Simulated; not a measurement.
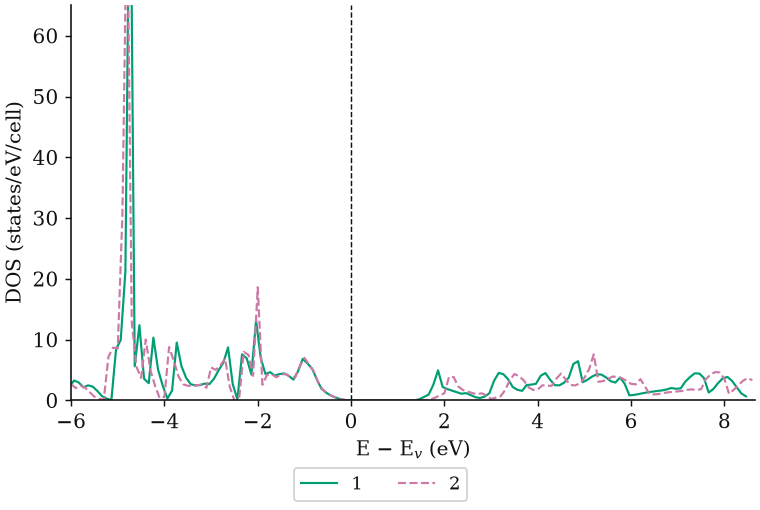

Total densities of states of LuCuS2, space group P3m1 (No. 156), 4 atoms in the cell, LuCuS2 type, by two methods on the same cell. Each is counted from its own valence-band top.

**Which curve is which? The methods: PBE, r2SCAN.**

1 is PBE; 2 is r2SCAN. PBE gives a gap of 1.33 eV and r2SCAN gives a gap of 1.60 eV.

Settings. PBE: DFT PBE, scalar-relativistic, plane waves, PAW, no spin polarisation, 4×4×2 k mesh, 420 eV cutoff. r2SCAN: DFT r2SCAN, scalar-relativistic, plane waves, PAW, no spin polarisation, 4×4×2 k mesh, 500 eV cutoff, Gaussian smearing of 0.05 eV.

Spin-orbit coupling is left out, which matters for Lu.

Run times: of two timed runs behind this (inputs of 4 atoms), the shorter took 1.5 s of wall time and the longer 3.3 s, on 4 threads of Arm Neoverse V1. The hosts were shared, and the program was a development build.
